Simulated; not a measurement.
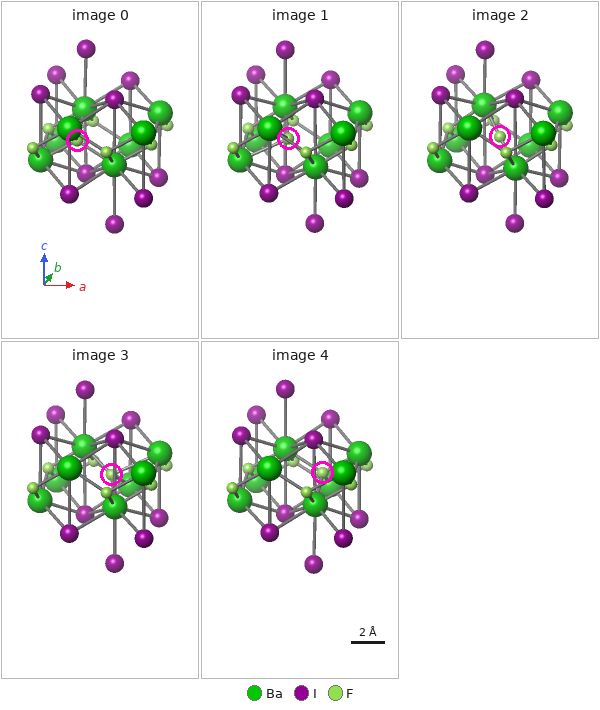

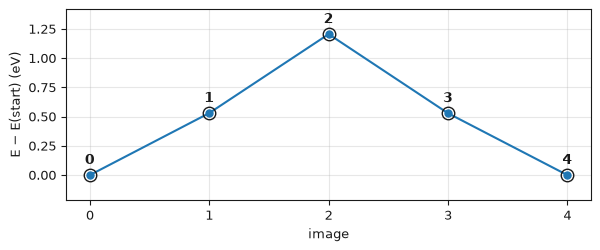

NEB run on a defect cell of composition Ba$_{8}$I$_{8}$F$_{7}$ with an F vacancy (23 atoms in the cell). Images are numbered from 0 (start) to 4 (end). A ball-and-stick model of the atoms within 5.9 Å of the middle of the path, seen slightly off an axis. The moving atom is ringed, with any periodic copies. Bonds to atoms that aren't drawn are left out.

Method: DFT, PAW plane waves, PBE. Run with plane-wave cutoff 420 eV; k-point mesh 2 × 2 × 2; Fermi-Dirac smearing 0.05 eV; 3 movable images; climbing image; force threshold 0.1 eV/Å; iteration limit 40.

Q: Describe the mechanism and the energy profile.

A: The two ends have nearly the same energy, and the highest point, image 2, lies 1.21 eV above the start. It is a vacancy jump: a nearby atom moves into the empty site and leaves its own site empty. An F atom travels furthest, 3.34 Å from end to end, along [1 1 0], on a straight line. At the highest image its nearest neighbour (Ba) is 2.41 Å away, against 2.69 Å at the start, and the surrounding atoms stand up to 0.23 Å off the mean of their end positions. The band converged in 4 iterations. The largest component of the band force went from 1.7 to 0.038 eV/Å. The climbing image converged on the top of the path. Its curvatures weren't checked. The force threshold of 0.1 eV/Å is loose, so the barrier is approximate.

Limits of the set-up: the cell has an odd number of electrons but was run without spin polarisation; the k-point mesh may be coarse for a cell with partly filled bands; the periodic images lie only 8.0 Å apart, so the values are limited by the cell's size.

Cost: 4.3 min on 4 threads of Intel(R) Xeon(R) 6975P-C (Granite Rapids), with other jobs on the host, peak memory 4.1 GiB.
